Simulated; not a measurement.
## Single-point calculation, with input and output: Cu2O

Cu2O (C2, 6 atoms in the cell), computed with DFT PBE, scalar-relativistic, plane waves, PAW, no spin polarisation.

The structure derives from an entry of the Crystallography Open Database. It belongs to a series of runs on one base structure; here: mode 4 (71.3 1/cm) frozen in, largest displacement +0.105 A. Figures and captions count atoms from 1; the log counts them from 0 in places.

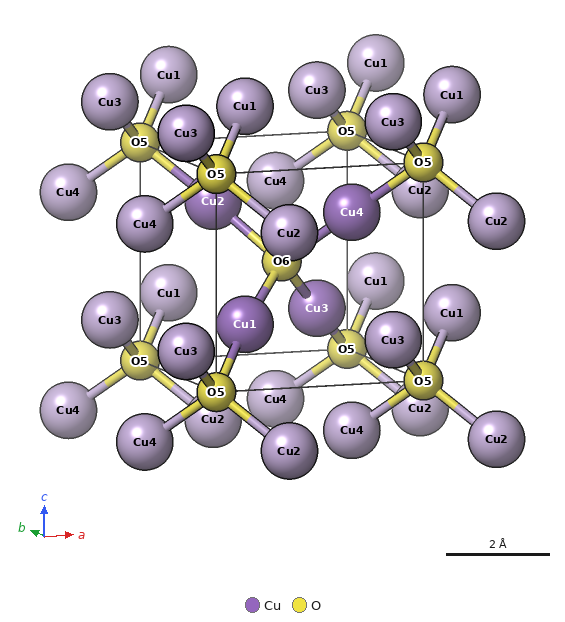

Figure 1. The input geometry (ball-and-stick view of the cell of the calculation, seen slightly off an axis; neighbours outside the cell are drawn fainter; atoms are numbered from 1 in the order of the input). An atom can appear more than once, as a periodic image. Near neighbours in the periodic cell (some may lie outside the picture): Cu has 2 O at 1.86 Å; O has 4 Cu at 1.86 Å.

### Summary

| quantity | value |
| --- | --- |
| outcome | converged |
| space group (tolerance 0.01 Å) | C2 (5) |
| electrons treated | 88 |
| free energy | −27632.9739 eV |
| Fermi energy | 10.759 eV |
| gap on the k-point mesh | 0.46 eV |
| pressure | −0.09 GPa |
| largest force (length of the vector) | 0.129 eV/Å |
| hardware | 2 threads of Intel Xeon @ 2.50GHz (Skylake/Cascade Lake), 189 GiB of memory available, shared host |
| wall time | 92 s (CPU time 2.8 min) |
| peak memory | 0.68 GiB |

### The input
```yaml
crystal:
  lattice:
    - [4.2982410557, 0.0, 0.0]
    - [0.0, 4.2982410557, 0.0]
    - [0.0, 0.0, 4.2982410557]
  atoms:
    - { symbol: Cu, position: [0.2327263732, 0.2557578756, 0.2615157512] }
    - { symbol: Cu, position: [0.2672736268, 0.7672736268, 0.75] }
    - { symbol: Cu, position: [0.7557578756, 0.7327263732, 0.2384842488] }
    - { symbol: Cu, position: [0.7442421244, 0.2442421244, 0.75] }
    - { symbol: O, position: [0.0, 0.0, 0.0] }
    - { symbol: O, position: [0.5, 0.5, 0.5] }
basis:
  ecutwfc: 420
kpoints:
  mp_grid: { grid: [8, 8, 8] }
hamiltonian:
  xc: pbe
scf:
  occupations: { method: gaussian, width: 0.05 }
output:
  forces: true
  stress: true
  eigenvalues: true
  write_density: true
  write_potential: true
  elf: true
  volumetric_format: npy
```

Run as:
```bash
dft run input.yaml --threads 2 --pin off --max-ram 5120MiB --backend cpu --events-out ev --progress --plain --runs-dir out
```

### Log
```
Engine: dft, x86_64-unknown-linux-gnu
Pseudopotentials: kind: paw
Pseudopotential: Cu, paw, valence charge 19, recommended cutoff 420 eV (normal), Cu.paw
Pseudopotential: O, paw, valence charge 6, recommended cutoff 420 eV (normal), O.paw
Functional definition: PBE
  parameter kappa = 0.804
  parameter beta = 0.06672455060314922
  exchange = pbe_x(kappa = kappa, mu = beta*pi^2/3)
  correlation = pbe_c(beta = beta)
Crystal: 6 atoms, lattice volume = 79.409 Å³
Basis set: ecut = 420 eV, 1551 PW (Γ), exchange–correlation on 60×60×60 points (8 copies of the dense FFT grid, shifted against one another)
Bands: 53, of which v1, the nominal top of the filled ones, is band 44 counted from 1 (43 counted from 0)
Symmetry: 2 space group operations
Space group: C2 (ITA 5), of the structure as read, at distance tolerance 4.3e-5 Å
k-points: 150 of 512 (time reversal used)
Non-local potential: Cu, projectors of the file, l = 0: 3, l = 1: 2, l = 2: 3, l = 3: 1
Non-local potential: O, projectors of the file, l = 0: 2, l = 1: 2, l = 2: 1
PAW form: soft (Blöchl's): semilocal exchange-correlation on the pseudo side does not see the compensation charge
PAW one-centre angular grid: Cu, 590 points (default); XC on 64 Gauss nodes
PAW one-centre angular grid: O, 110 points (default); XC on 64 Gauss nodes
Initial density: superposition of atomic densities (neutral atoms: chi_scale 0, normalization atom), corrected by the library's trained network
Initial wavefunctions: pseudopotential atomic-orbital guess
Functional: x = pbe(κ = 0.804, μ = 0.2195149727645171), c = pbe(β = 0.06672455060314922)
SCF iter   1: F=—  HF=-27632.973327 eV  |F-HF|=—  |Δ(HF+E_count)|=         —  Δρ=1.69e-3  dr2=1.17e-3  ethr=1.77e-3  ⟨swp⟩=6.1  Hψ=29273  notcnv=0  defer=24
preconditioner: auto → Resta (q_TF=auto, 2.775 Å⁻¹)  ε∞=11.1  [insulator: Δε(μ)=0.458 eV  Ē_g=9.823 eV  σ=0.050 eV  W_gap=1.00  n_scr=26 (ndim 8)  ℏωp=31.2 eV  f_vac=0.025  D(μ)=0.00/eV (n_scr^D=0)  ε∞_Penn≈11.1]
SCF iter   2: F=—  HF=-27632.973824 eV  |F-HF|=—  |Δ(HF+E_count)|=   4.97e-4  Δρ=8.12e-4  dr2=2.86e-4  ethr=1.33e-6  ⟨swp⟩=3.0  Hψ=14963  notcnv=0  defer=68
SCF iter   3: F=—  HF=-27632.973996 eV  |F-HF|=—  |Δ(HF+E_count)|=   1.72e-4  Δρ=9.61e-4  dr2=4.58e-4  ethr=3.24e-7  ⟨swp⟩=2.0  Hψ=13986  notcnv=0  defer=68
SCF iter   4: F=—  HF=-27632.973992 eV  |F-HF|=—  |Δ(HF+E_count)|=   4.04e-6  Δρ=2.84e-4  dr2=4.19e-5  ethr=3.24e-7  ⟨swp⟩=2.0  Hψ=13505  notcnv=0  defer=68
SCF iter   5: F=—  HF=-27632.973857 eV  |F-HF|=—  |Δ(HF+E_count)|=   1.36e-4  Δρ=1.37e-4  dr2=1.15e-5  ethr=4.76e-8  ⟨swp⟩=2.0  Hψ=10263  notcnv=0  defer=68
SCF iter   6: F=—  HF=-27632.973858 eV  |F-HF|=—  |Δ(HF+E_count)|=   1.59e-6  Δρ=6.50e-5  dr2=3.09e-6  ethr=1.30e-8  ⟨swp⟩=2.0  Hψ=11409  notcnv=0  defer=68
SCF iter   7: F=—  HF=-27632.973858 eV  |F-HF|=—  |Δ(HF+E_count)|=   8.34e-8  Δρ=3.16e-5  dr2=5.38e-7  ethr=3.51e-9  ⟨swp⟩=2.1  Hψ=11179  notcnv=0  defer=68
SCF iter   8: F=—  HF=-27632.973858 eV  |F-HF|=—  |Δ(HF+E_count)|=   6.91e-8  Δρ=1.76e-5  dr2=1.36e-7  ethr=6.11e-10  ⟨swp⟩=2.0  Hψ=11710  notcnv=0  defer=68
SCF iter   9: F=—  HF=-27632.973858 eV  |F-HF|=—  |Δ(HF+E_count)|=   8.19e-8  Δρ=2.25e-5  dr2=2.44e-7  ethr=1.14e-10  ⟨swp⟩=11.0  Hψ=49610  notcnv=0
SCF iter  10: F=-27632.973858 eV  HF=-27632.973858 eV  |F-HF|=4.20e-9  |Δ(HF+E_count)|=   3.13e-8  Δρ=4.17e-6  dr2=7.88e-9  ethr=1.14e-10  ⟨swp⟩=5.8  Hψ=46735  notcnv=0
SCF 1 converged in 10 iterations: F = -27632.973858 eV  dr2 = 7.88e-9
  greatest PAW one-centre occupation: 1.000 electrons in one spin orbital (limit 2), on the Cu atom at site 1 (counted from 0), in its partial waves of l = 0
```

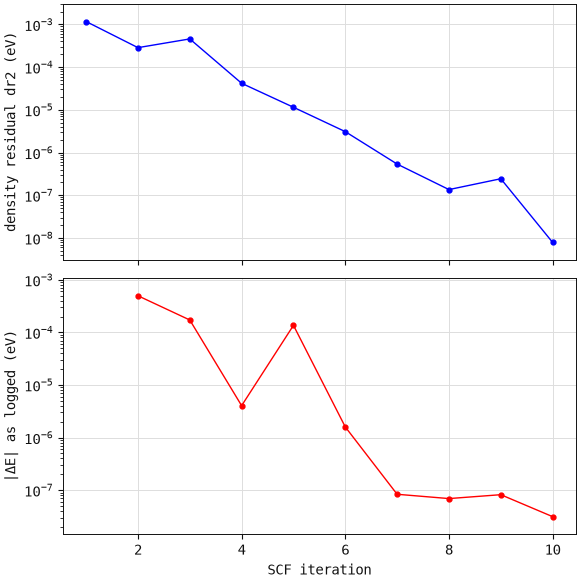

Figure 2. Convergence of the self-consistent field: density residual dr2 and size of the energy change against the SCF iteration. The residual falls almost steadily, with no more than small rises.

```
SCF converged after 10 iterations
Free energy (F): -27632.973858 eV
Harris-Foulkes:  -27632.973858 eV  (|F-HF|=4.20e-9)
Internal energy: -27632.973858 eV  (E = F + TS)
E sigma→0 (E₀):  -27632.973858 eV
Fermi energy:    10.758650 eV
--- Per-component energies (eV) ---
  E_band       = -1861.957169
  E_kinetic    = 1542.999751
  E_local      = -19933.864116  (includes V_loc(G=0)·N_el)
  E_nonlocal   = 1677.269866
  E_hartree    = 8698.533656
  E_xc         = -497.796639
  E_vxc        = -639.825221  (∫ρ·V_xc dr)
  E_paw        = -6982.782012  (= ΣΔE_a)
  E_vpaw       = -1905.621178  (= ΣTr[D̂ρ^β])
  E_aug_tail   = 0.005582  (compensation charges beyond the density's cutoff)
  E_ewald      = -12137.339946
  E_smearing   = -0.000000  (= −TS)
  E_closure    = 0.000000  (closes the sum)
  Σ components = -27632.973858   (vs F -27632.973858, Δ=0.00e0)
--- Forces (eV/Å), atoms counted from 1 ---
  atom   1  Cu     0.09203068    -0.03201659    -0.05949730
  atom   2  Cu    -0.09150832    -0.09150832     0.00000000
  atom   3  Cu    -0.03201659     0.09203068     0.05949730
  atom   4  Cu     0.03259187     0.03259187     0.00000000
  atom   5  O      0.00918474    -0.01028161     0.00485798
  atom   6  O     -0.01028161     0.00918474    -0.00485798
  max |Σ_I F_I| component: 7.71e-7 eV/Å
--- Stress (GPa, compression-positive) ---
       -0.073121      -0.006404       0.013587
       -0.006404      -0.073121      -0.013587
        0.013587      -0.013587      -0.127477
  P = ⅓ Tr σ = -0.0912 GPa (-0.912 kbar)
--- Band table (eV; the first three rows and the last of 150) ---
  k-point 0: bands = ["-101.4561", "-101.4423", "-101.4415", "-101.4371", "-59.0026", "-58.9859", "-58.9800", "-58.9753", "-58.7747", "-58.7723", "-58.7649", "-58.7622", "-58.7573", "-58.7568", "-58.7547", "-58.7542", "-9.4338", "-8.7421", "3.4884", "3.4936", "3.4976", "5.8042", "5.8159", "5.8211", "5.8327", "7.6411", "7.6436", "7.7538", "7.7650", "7.7656", "8.6081", "8.6316", "8.7068", "8.7177", "8.7179", "8.8411", "8.8447", "8.8578", "9.0285", "9.0435", "9.0452", "10.5120", "10.5286", "10.5287", "10.9848", "11.8387", "11.8515", "18.2444", "18.2581", "18.2823", "19.7181", "19.7675", "19.8209"]
  k-point 1: bands = ["-101.4561", "-101.4423", "-101.4415", "-101.4371", "-59.0024", "-58.9860", "-58.9800", "-58.9755", "-58.7746", "-58.7722", "-58.7650", "-58.7621", "-58.7573", "-58.7568", "-58.7549", "-58.7542", "-9.4070", "-8.7677", "3.5265", "3.5470", "3.5535", "5.3983", "5.6784", "5.6824", "6.1514", "7.6602", "7.7324", "7.7576", "7.8717", "7.8787", "8.5932", "8.6461", "8.6770", "8.7404", "8.7444", "8.8064", "8.8693", "8.8763", "8.9436", "9.0302", "9.0325", "9.9807", "10.4921", "10.4940", "11.1209", "12.0766", "12.4180", "17.9655", "18.1775", "18.1902", "18.8883", "19.4129", "19.4280"]
  k-point 2: bands = ["-101.4561", "-101.4423", "-101.4416", "-101.4371", "-59.0019", "-58.9860", "-58.9800", "-58.9760", "-58.7743", "-58.7718", "-58.7651", "-58.7618", "-58.7574", "-58.7569", "-58.7555", "-58.7544", "-9.3307", "-8.8410", "3.6364", "3.7057", "3.7128", "4.9363", "5.3473", "5.3491", "6.4708", "7.7368", "7.7396", "7.9185", "8.0965", "8.1009", "8.5706", "8.5754", "8.6072", "8.6708", "8.7436", "8.7466", "8.8464", "8.9544", "8.9566", "9.0524", "9.0547", "9.2576", "10.3868", "10.3873", "11.5082", "12.7126", "13.0934", "17.4376", "17.7489", "18.0256", "18.0269", "18.7775", "18.7932"]
  k-point 149: bands = ["-101.4561", "-101.4420", "-101.4419", "-101.4372", "-59.0029", "-58.9861", "-58.9798", "-58.9752", "-58.7747", "-58.7725", "-58.7671", "-58.7594", "-58.7588", "-58.7565", "-58.7548", "-58.7533", "-9.2649", "-8.8146", "3.5741", "3.5783", "3.5854", "4.9894", "4.9909", "4.9910", "7.4213", "7.4244", "7.4322", "8.1160", "8.1229", "8.3240", "8.3285", "8.3403", "8.6740", "8.6752", "8.6794", "8.8531", "8.8543", "8.8664", "8.9872", "8.9903", "9.5682", "9.9500", "9.9522", "9.9851", "13.0109", "13.0269", "13.0367", "15.2936", "15.3001", "15.3079", "17.5373", "17.9172", "24.2721"]
```

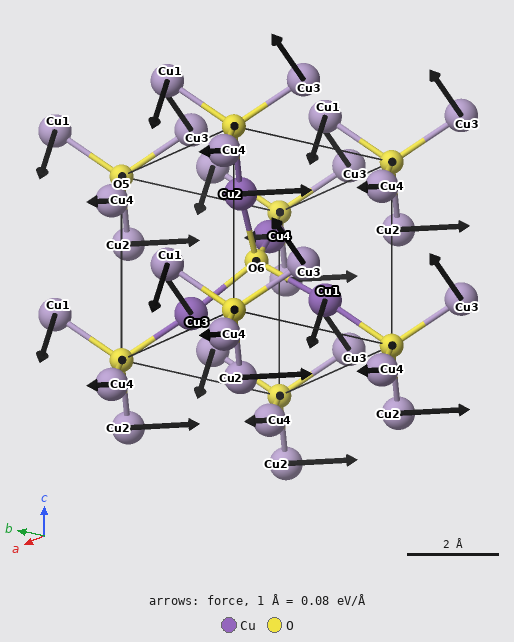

Figure 3. Forces on the atoms as black arrows (ball-and-stick view of the cell of the calculation, seen at an oblique angle; neighbours outside the cell are drawn fainter; atoms are numbered from 1 in the order of the input). The largest act on Cu2 (0.13 eV/Å); Cu1, Cu3 (0.11 eV/Å); Cu4 (0.05 eV/Å). The geometry is not a stationary point of this energy.

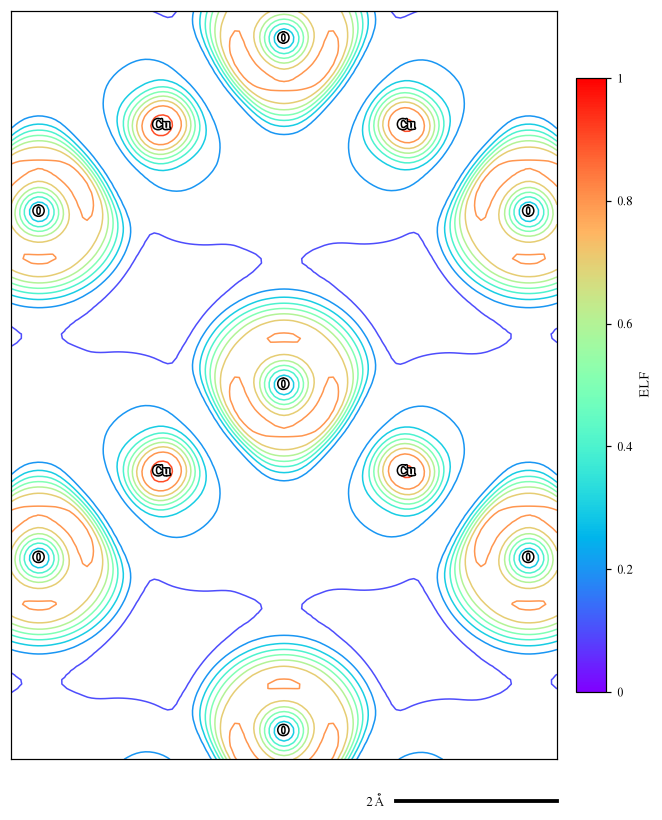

Figure 4. ELF on the (010) plane of the conventional cell. Atoms in the plane: Cu and O. Cu–O (1.86 Å): the ELF is about 0.25 at the midpoint. The strong features right at Cu lie inside the PAW spheres (semicore, d or f shells) and say nothing about bonding. Core electrons are frozen (PAW), so the fields are smoothed inside the atomic spheres.

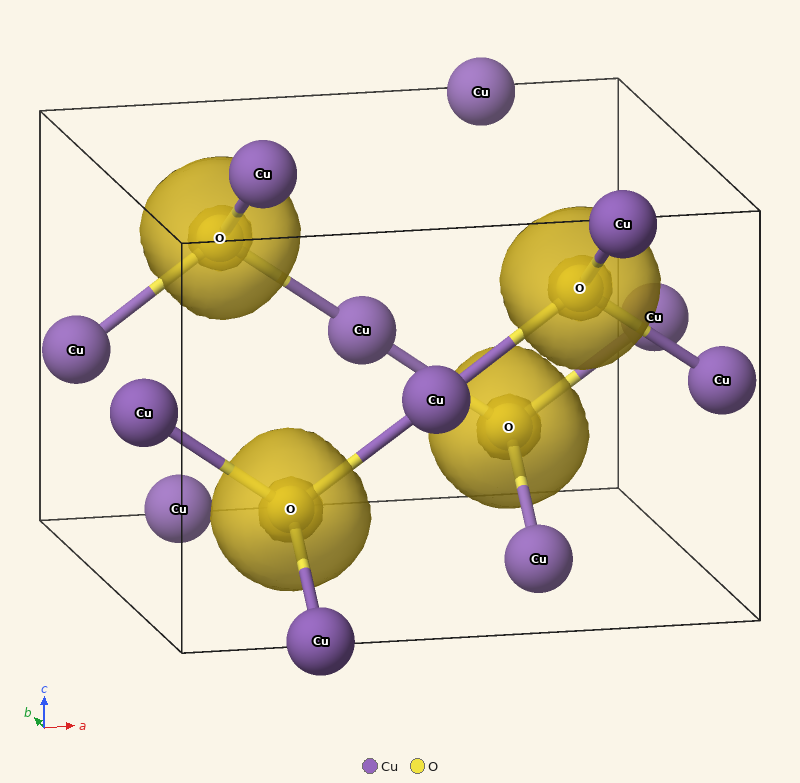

Figure 5. Isosurface of the ELF at 0.65 (yellow), seen slightly off an axis. Only the valence region is drawn (cores and ρ < 0.01 e/Å³ removed). Sticks mark near contacts. The outline is the cell set on symmetry axes. Profiles from the grid: Cu–O (1.86 Å): the ELF is about 0.25 at the midpoint.
